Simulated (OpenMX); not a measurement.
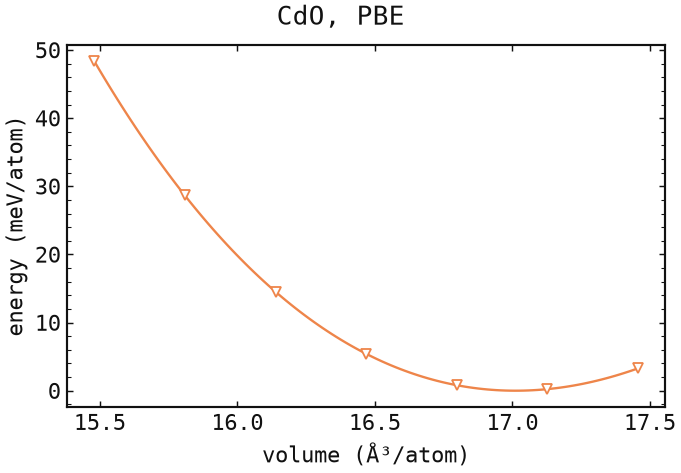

The plot gives the computed energy against volume for CdO, space group P6_3mc (No. 186).

The given structure:
```cif
data_structure
_symmetry_space_group_name_H-M 'P 1'
_symmetry_Int_Tables_number 1
_cell_length_a 3.6439
_cell_length_b 3.6439
_cell_length_c 5.7285
_cell_angle_alpha 90.000
_cell_angle_beta 90.000
_cell_angle_gamma 120.000
_cell_volume 65.87
loop_
_atom_site_label
_atom_site_type_symbol
_atom_site_fract_x
_atom_site_fract_y
_atom_site_fract_z
_atom_site_occupancy
Cd1 Cd 0.33333 0.66667 0.99866 1
Cd2 Cd 0.66667 0.33333 0.49866 1
O1 O 0.33333 0.66667 0.38624 1
O2 O 0.66667 0.33333 0.88624 1
```

Method: DFT in numerical atomic orbitals with pseudopotentials, no spin polarisation; energies at scaled volumes of the given cell, shape and fractions fixed, counted from the fit's minimum, third-order Birch-Murnaghan fit (OpenMX 3.8.5). Level: PBE.

k mesh 9×9×5; occupations Fermi–Dirac; smearing width 0.05 eV; potentials OpenMX 2013 PBE set; program settings basis standard, basis files Cd Cd7.0-s3p2d2, basis files O O6.0-s2p2d1, grid cutoff 6802.85 eV, grid points 42-42-75.

Q: How stiff is the solid, and where is its volume at rest?

A: A third-order Birch–Murnaghan fit gives V0 = 17.01 Å³/atom, B0 = 94.4 GPa and B′ = 4.6.

Limits of the calculation: shape and atomic fractions are frozen while scaling, which makes layered, chain and framework solids too stiff.

Cost: 7 of the runs behind this (PBE single point; inputs of 4 atoms) needed 2.3 to 2.6 min of wall time each (median 2.4 min), on one thread of Arm Neoverse V1. Launch command: `openmx CdO.dat -nt 1 > CdO.std`. The hosts were shared with other jobs.
